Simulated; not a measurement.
Read the following structure.

```
CELL_PARAMETERS angstrom
3.15173 0.00000 0.00000
0.00000 3.15173 0.00000
0.00000 0.00000 3.21174
ATOMIC_POSITIONS crystal
W 0.00000 0.00000 0.00000
W 0.50000 0.50000 0.50000
```

> What does this file describe?

The element is tungsten. Strictly the space group is I4/mmm (No. 139, within 0.01 Å). It is a distorted form of a body-centred cubic structure, space group Im-3m (No. 229) within 0.25 Å: body-centred cubic (W type). The cell holds two atoms. W is coordinated by eight W in a cubic arrangement at 2.75 Å. Some metal-metal contacts may not be counted. The bonds build a three-dimensional framework.

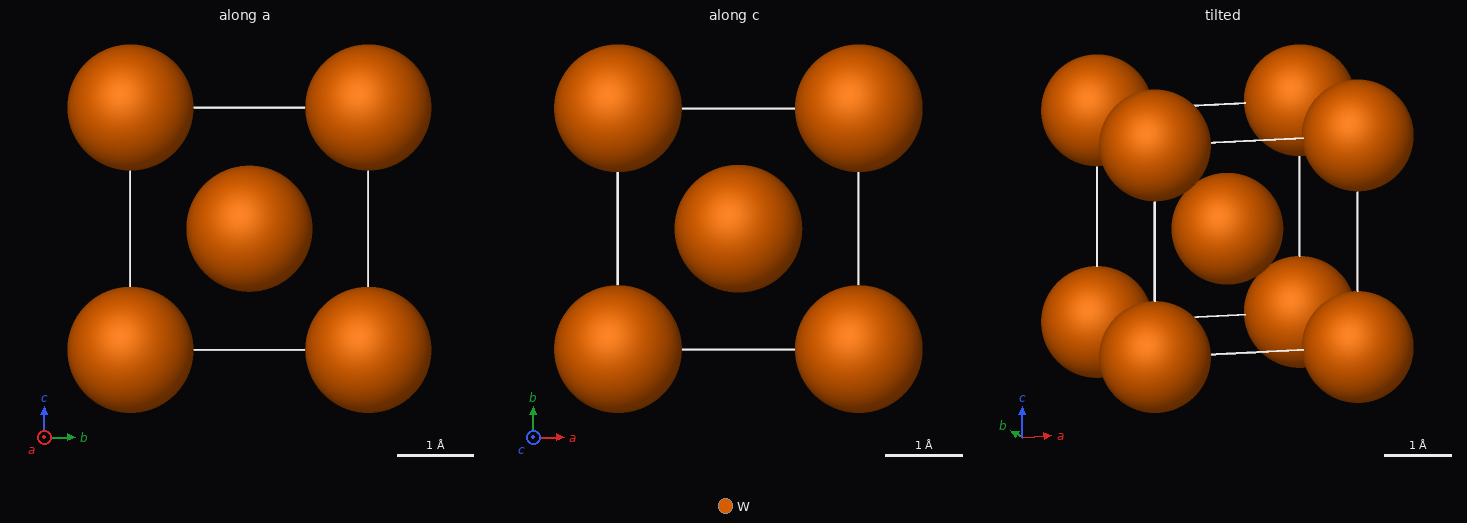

A spheres-only rendering, viewed along the a axis, along the c axis and slightly off an axis. The frame is the unit cell; atoms at its boundary are shown with their periodic copies. Colours: tungsten orange.

Its origin is a structure listed in the Materials Project. It was relaxed with the program, DFT PBE, scalar-relativistic, plane waves, PAW under a constraint or pressure on the cell, so some stress remains.

Time and hardware: the PBE cell relaxation behind this (2 atoms in its input) took 32 s of wall time on one thread of Intel Xeon 6975P-C (Granite Rapids), with a peak memory of 0.55 GiB. The host was shared with other jobs. The program was a development build.
